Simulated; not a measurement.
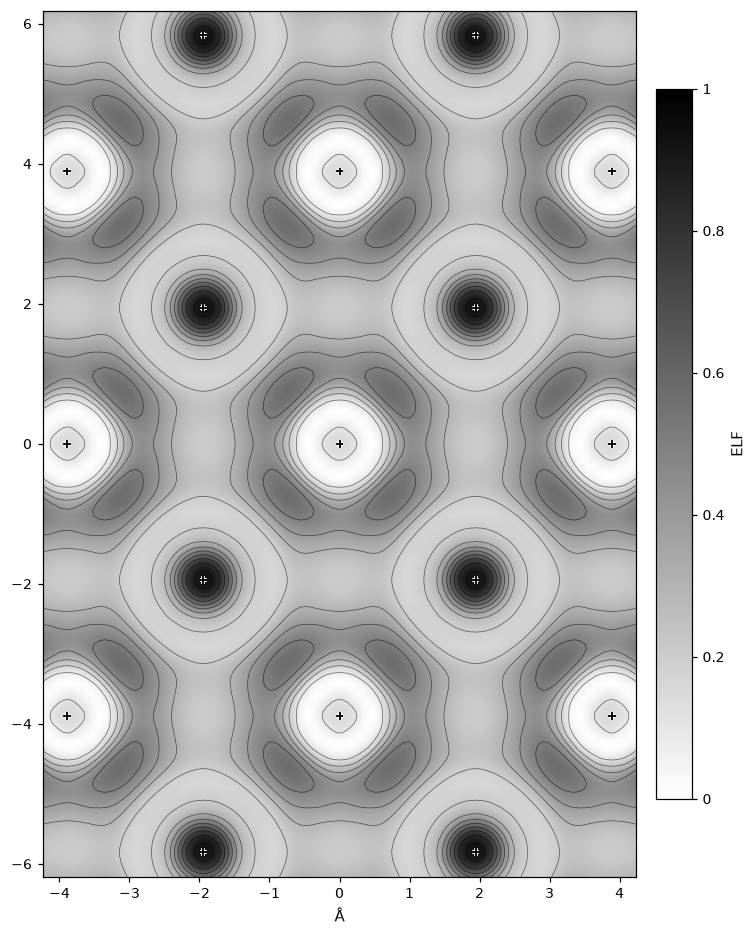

The ELF on a plane through atoms (crosses mark nuclei in the plane).

Level of theory: DFT r2SCAN, scalar-relativistic, plane waves, PAW.

Candidates:
A. Al, a = 3.19 Å, b = 3.19 Å, c = 3.19 Å, α = 90.00°, β = 90.00°, γ = 90.00°. Space group Im-3m; a cell that goes back to a database of computed crystals (as listed there, or changed since), not necessarily the ambient phase.
B. P, a = 3.32 Å, b = 10.19 Å, c = 4.16 Å, α = 90.00°, β = 90.00°, γ = 90.00°. Space group Cmce; not relaxed (largest force 0.3 eV/Å); computed pressure about 3 GPa in this cell.
C. Al₃Cu, a = 3.89 Å, b = 3.89 Å, c = 11.67 Å, α = 90.00°, β = 90.00°, γ = 90.00°. Space group Pm-3m; a cell that goes back to a database of computed crystals (as listed there, or changed since), not necessarily the ambient phase; computed without spin polarisation.

Question: Which candidate gave the map?

Answer: Candidate C: Al₃Cu on the (010) plane of the calculation cell, which holds Al and Cu. Al–Cu (2.75 Å): the ELF is about 0.45 at the midpoint.

Run times: 3 timed runs behind this (r2SCAN single point; inputs of 2 to 12 atoms) took 2.2 to 92 s of wall time each, on 1 to 2 threads of various AMD EPYC, Arm Neoverse and Intel Xeon processors. The hosts were shared with other jobs. The program was a development build.
